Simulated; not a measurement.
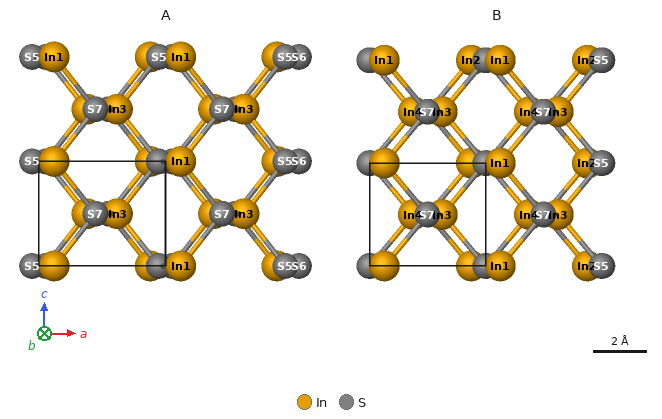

Two geometries of a crystal of InS (built on the measured structure type), drawn at one scale. One is the start of a relaxation, the other its converged end. The picture is a ball-and-stick view of the cell of the calculation, repeated 2 × 1 × 2 with one cell outlined, seen along the b axis.

Theory: DFT, PBE, plane waves, PAW. (plane-wave cutoff 420 eV; k-point mesh 6 × 2 × 6; occupations fermi dirac; smearing width 0.02 eV; no spin polarisation; cell and atoms relaxed; force threshold 0.005 eV/Å)

**Which one is relaxed?**

Structure A is the relaxed one. The energy falls by 0.176 eV per cell of the calculation in 7 accepted moves (8 points after the start). Largest force component: 0.41 eV/Å at the start, 0.002 eV/Å at the end. Pressure: 2.27 GPa at the start and 0.00 GPa at the end. At 1 point the geometry stayed and the basis and grid were re-selected for the new cell (energy shift of 4.7 meV per cell of the calculation at most each time). The largest moves relative to the cell, 0.26 Å, are those of S atoms. By element the largest moves are S 0.26 Å, In 0.02 Å. The volume changes by +11.7 %, with a 4.443 → 4.851 Å (+9.2 %), b 10.642 → 10.716 Å (+0.7 %), c 3.940 → 4.003 Å (+1.6 %). Among the contacts that change: In–In 2.805 → 2.835 Å, In–S 2.556 → 2.545 Å. Bond angles that change, for instance: In–In–S 143.6° → 136.1°, In–S–In 103.9° → 110.0°, In–In–S 110.1° → 112.7°. The space group stays Pnnm (No. 58). Cost: 29 s on 4 threads of Intel(R) Xeon(R) Platinum 8488C (Sapphire Rapids), on a shared host, peak memory 0.76 GiB.
